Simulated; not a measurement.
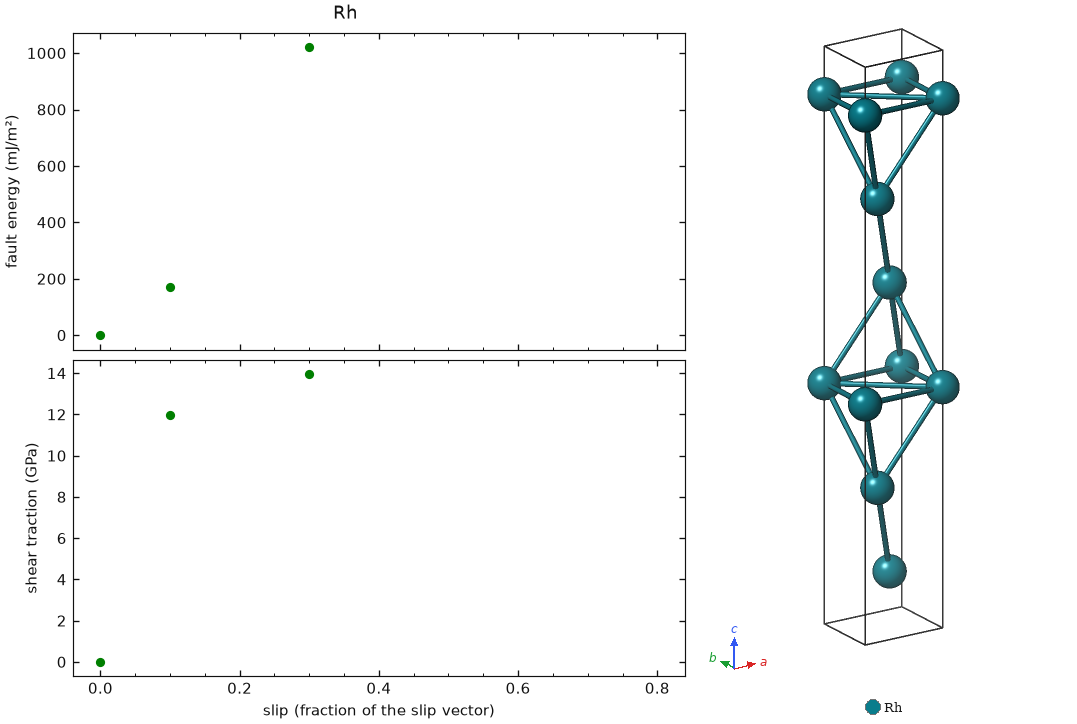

The picture above shows the fault energy and shear traction against slip for Rh, space group Fm-3m (No. 225). The cell is drawn beside the plot.

The given structure:
```yaml
crystal:
  lattice:
    - [1.91497, -1.91497, 0.00000]
    - [1.91497, 0.00000, -1.91497]
    - [7.65986, 7.65986, 7.65986]
  atoms:
    - { symbol: Rh, position: [0.66667, 0.66667, 0.08332] }
    - { symbol: Rh, position: [0.00000, 0.00000, 0.91665] }
    - { symbol: Rh, position: [0.33333, 0.33333, 0.24998] }
    - { symbol: Rh, position: [0.66667, 0.66667, 0.58332] }
    - { symbol: Rh, position: [0.00000, 0.00000, 0.41665] }
    - { symbol: Rh, position: [0.33333, 0.33333, 0.74998] }
```

Calculation: rigid slide of a crystal across a plane by tilting cell vector c, one fault a cell, unrelaxed, by plane-wave density functional theory with PAW datasets, free energies less that of the undisturbed cell; scalar-relativistic. Level: PBE, no spin polarisation.

| setting | value |
| --- | --- |
| wave cutoff | 420 eV |
| k mesh | 25×25×5 |
| occupations | Gaussian |
| smearing width | 0.15 eV |
| k shift | (0, 0, 0) (mesh steps) |
| start | relaxed |
| height of the cut | 0 (fraction of cell vector c) |
| slip vector | (1, 0) (multiples of cell vectors a and b) |

The points at slip 0.6 and 0.8 follow from computed ones by symmetry.

The points at slip 0.2, 0.4, 0.6 and 0.8 are left out of the plot. What values does the calculation give there?

```
slip (fraction of the slip vector)  fault energy (mJ/m²)  shear traction (GPa)
                               0.2                 584.6                 17.08
                               0.4                1302.8                  6.75
                               0.6                1302.8                 -6.75
                               0.8                 584.6                -17.08
```

Run times: 5 of the runs behind this (PBE single point; inputs of 6 atoms) needed 36 s to 3 min of wall time each (median 2.7 min), on 2 threads of virtual AMD Turin (Zen 5). Launch command: `dft run input.yaml --threads 2 --pin off --max-ram 5120MiB --backend cpu --events-out ev --progress --plain --runs-dir out`. The hosts were shared, and the program was a development build.
